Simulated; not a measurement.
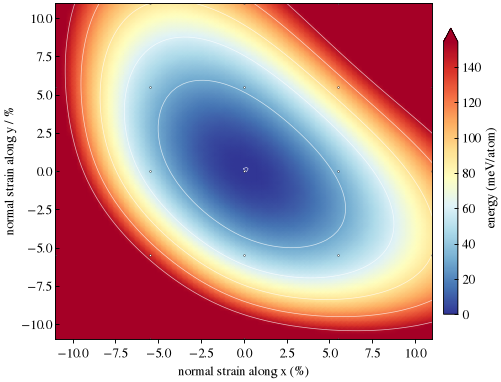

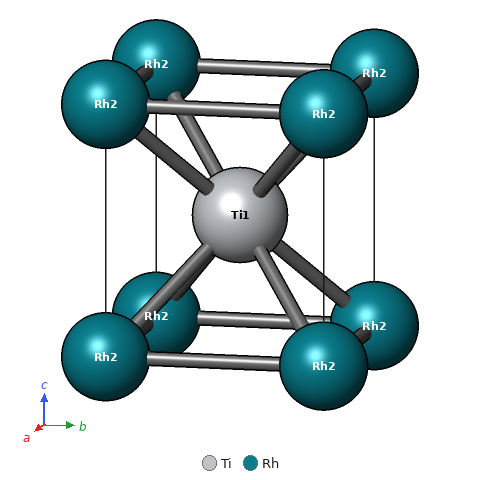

Energy landscape of TiRh (P4/mmm, No. 123; 2 atoms in the cell). The energy is mapped over two homogeneous strains (x along [1 0 0], y along [0 1 0], z along [0 0 1] of the conventional cell). The first coordinate is: normal strain along x; the second: normal strain along y. Nothing is relaxed (symmetry fixes all fractional coordinates). The scan uses a 5 × 5 grid; 15 points were computed and 10 follow by symmetry. Points are written as (first, second). Energies: meV/atom, counted from the lowest grid point. All numbers below come from DFT r2SCAN, scalar-relativistic, plane waves, PAW. Settings: cutoff 520 eV, k-mesh 16×16×14 in the order of the run's cell vectors, methfessel-paxton smearing 0.2 eV, no spin polarisation.

The picture shows a smooth colour map with a few white contour lines, dots at the grid points, one colour for all values above the top of the scale. Between grid points the surface is interpolated. The second picture is the structure at the lowest point

Where are the wells?

Answer. The lowest grid point is at (0.0 %, 0.0 %). No other kind of well shows on this grid. The highest grid point, (−11.0 %, −11.0 %), lies 660 meV/atom above the lowest. Round the minimum the valley is somewhat tilted: raising normal strain along x shifts the best value of normal strain along y downwards (coupling k₁₂/√(k₁₁k₂₂) about 0.5).

The whole map (15 points run) took 5 min on 1 thread of Intel(R) Xeon(R) 6975P-C (Granite Rapids) (shared host).
